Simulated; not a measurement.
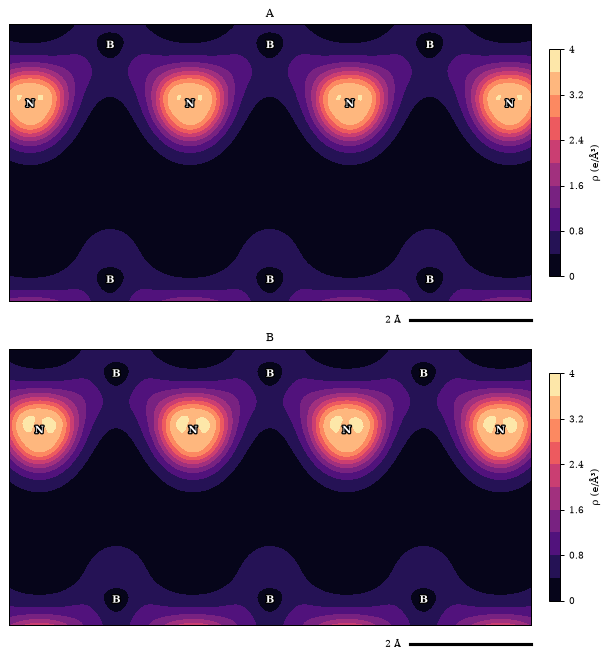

BN. The valence charge density (pseudo) of two cells that differ in size, on the (11̄0) plane of each (indices in the axes of the calculation cell), at one length scale and on one colour scale; one has 6.1 and the other 6.9 Å³ an atom.

Space group I-4m2; a cell that goes back to a database of computed crystals (as listed there, or changed since), not necessarily the ambient phase.

The calculation used DFT r2SCAN, scalar-relativistic, plane waves, PAW.

The larger cell:

```yaml
crystal:
  lattice:
    - [0.00000, 1.87701, 1.94920]
    - [1.87701, 0.00000, 1.94920]
    - [1.87701, 1.87701, 0.00000]
  atoms:
    - { symbol: B, position: [0.00000, 0.00000, 0.00000] }
    - { symbol: N, position: [0.75000, 0.75000, 0.75000] }
```

The smaller cell: a = 2.604 Å, b = 2.604 Å, c = 2.552 Å, α = 60.65°, β = 60.65°, γ = 58.69°.

Which is the denser cell? Describe the effect of the change.

Answer. Panel B is the smaller cell, by 11 % in volume. From the larger cell to the smaller, the shortest B–N contact goes from 1.65 to 1.58 Å, and the density at its midpoint from 1.2 to 1.4 e/Å³; the pressure goes from −46 to −14 GPa; the Kohn–Sham gap goes from 4.5 eV to 4.6 eV.

Time and hardware: of two timed runs behind this (r2SCAN single point; inputs of 2 atoms), the shorter took 3.4 s of wall time and the longer 3.9 s, on 2 threads of virtual AMD Turin (Zen 5). Launch command: `dft run input.yaml --threads 2 --pin off --max-ram 5120MiB --backend cpu --events-out ev --progress --plain --runs-dir out`. The hosts were shared, so the times are rough. The program was a development build.
